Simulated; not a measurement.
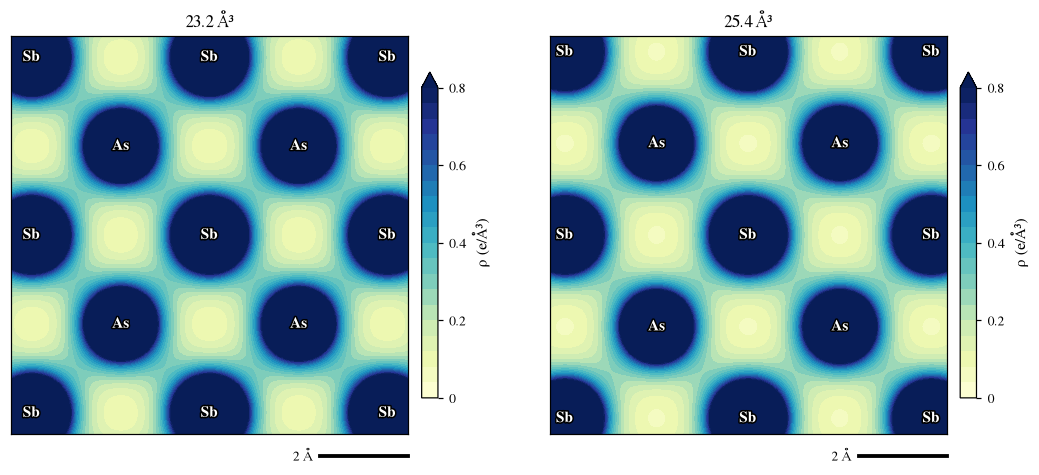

SbAs. The valence pseudo-density of cells scaled evenly to different volumes (given per atom above each panel), on the (101) plane of each (indices in the axes of the cell below), at one length scale and on one colour scale.

Level of theory: DFT PBEsol, scalar-relativistic, plane waves, PAW.

Core electrons are frozen (PAW), and the valence fields are smoothed inside the atomic spheres.

The largest cell:

```
Sb As
1.0
     2.07764    1.19953    3.39248
    -2.07764    1.19953    3.39248
     0.00000   -2.39905    3.39248
Sb As
1 1
Cartesian
  0.0000 0.0000 5.0887
  0.0000 0.0000 0.0000
```

| volume (Å³/atom) | Sb–As contact in the plane (Å) | ρ at its midpoint (e/Å³) | pressure (GPa) | 
| --- | --- | --- | --- |
| 23.21 | 2.853 | 0.317 | 2.4 | 
| 24.65 | 2.910 | ? | ? | 
| 25.36 | 2.938 | 0.277 | −3.8 | 

> Estimate the missing row, and compare with the calculation.

Over the known rows ln ρ falls by 1.59 per Å of Sb–As distance (the line through the two), which gives 0.290 e/Å³ at 2.910 Å; the calculation gives 0.289 e/Å³. For the pressure, a straight line in volume between the neighbouring rows gives −1.8 GPa; the calculation gives −2.1, lower because pressure rises ever faster on compression.

Run times: 3 timed runs behind this (PBEsol fixed-volume relaxation; inputs of 2 atoms) needed 21 to 24 s of wall time each, on one thread of Arm Neoverse V1. Launch command: `dft run input.yaml --threads 1 --pin off --max-ram 2560MiB --backend cpu --events-out ev --progress --plain --runs-dir out`. The hosts were shared, and the program was a development build.
